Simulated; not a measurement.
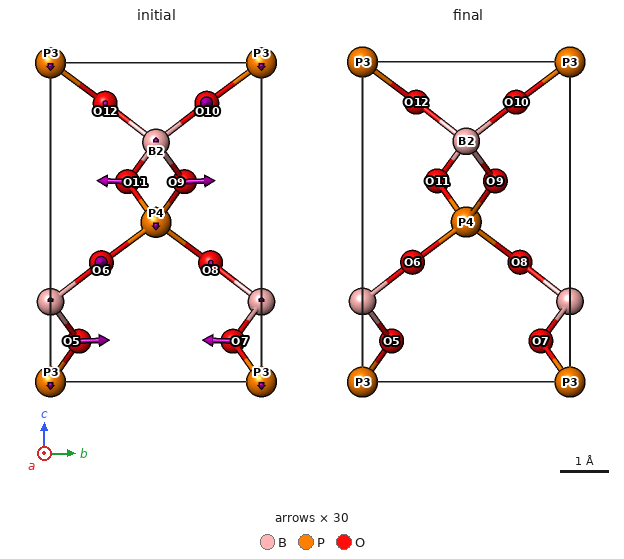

The structure of crystalline BPO4 (set up in C2) before (left) and after (right) a relaxation, at one scale. The purple arrows give the displacements (the part carried along by the change of the cell is left out), magnified 30 times.

Style: ball-and-stick. Shown: the cell of the calculation, along the a axis.

Case: uniaxial strain along a of -3.0 %; b, c and atoms relaxed.

Theory: DFT PBE, scalar-relativistic, plane waves, PAW. (plane-wave cutoff 420 eV; k-point mesh 6 × 6 × 4; occupations gaussian; smearing width 0.02 eV; no spin polarisation; cell relaxed at fixed a, angles; force threshold 0.008 eV/Å; at most 40 steps)

Question: Summarise the run.

Answer: The run was cut off at its time limit before it had confirmed the relaxation, so the last structure need not be the relaxed one. The largest moves relative to the cell, 0.024 Å, are those of O atoms. Largest moves by element: O 0.024 Å, P 0.006 Å, B 0.004 Å. The volume changes by −1.3 %, with a unchanged at 4.302 Å, b 4.469 → 4.396 Å (−1.6 %), c 6.758 → 6.782 Å (+0.4 %). Near-neighbour distances that change, for instance: O–P 1.533 → 1.544 Å, B–O 1.461 → 1.468 Å, O–P 1.552 → 1.546 Å. Bond angles that change, for instance: B–O–P 134.7° → 132.6°. The space group stays C2 (No. 5). After 5 geometry steps the energy has fallen by 3.7 meV per atom. The largest force component goes from 0.92 to 0.00076 eV/Å. Pressure: 1.62 GPa at the start and 1.23 GPa at the end.

Cost: the PBE cell relaxation behind this (12 atoms in its input) was stopped at its time limit after 2.8 min of wall time on one thread of Intel Xeon Platinum 8488C (Sapphire Rapids), with a peak memory of 0.58 GiB. The command was `dft run input.yaml --threads 1 --pin off --max-ram 2560MiB --backend cpu --events-out ev --progress --plain --runs-dir out`. The host was shared, so the time is rough. The program was a development build.
